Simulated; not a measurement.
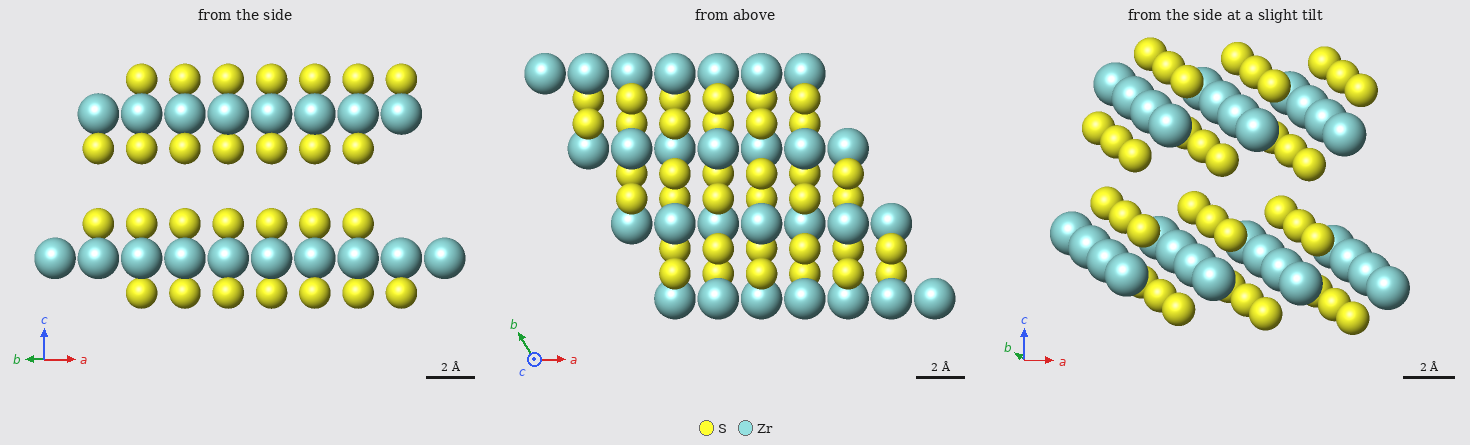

A spheres-only picture of a periodic slab, seen from the side, from above and from the side at a slight tilt. The surface normal points up in side views; the vacuum is left out. 3×3 cells are drawn in the plane, with atoms at the edges repeated.

The cell holds 2 Zr, 4 S.

Which elements lie outermost on each side?

The top face ends in S, the bottom face in S. The two faces are alike.

How far apart are the outermost atoms along the normal?

About 9 Å from the lowest to the highest atom.

What is the order of the atomic planes, starting from the top?

Six planes: S / Zr / S / S / Zr / S.

The initial geometry was a structure based on an entry of the Crystallography Open Database, from which a slab or single sheet was cut. The atoms were relaxed in a fixed cell with DFT PBE+D3(BJ), scalar-relativistic, plane waves, PAW.

Run time: the PBE+D3(BJ) relaxation behind this (6 atoms in its input) took 3 min on 2 threads of Intel Xeon Platinum 8259CL (Skylake/Cascade Lake), with a peak memory of 1 GiB. The host was shared, so the time is rough. The program was a development build.
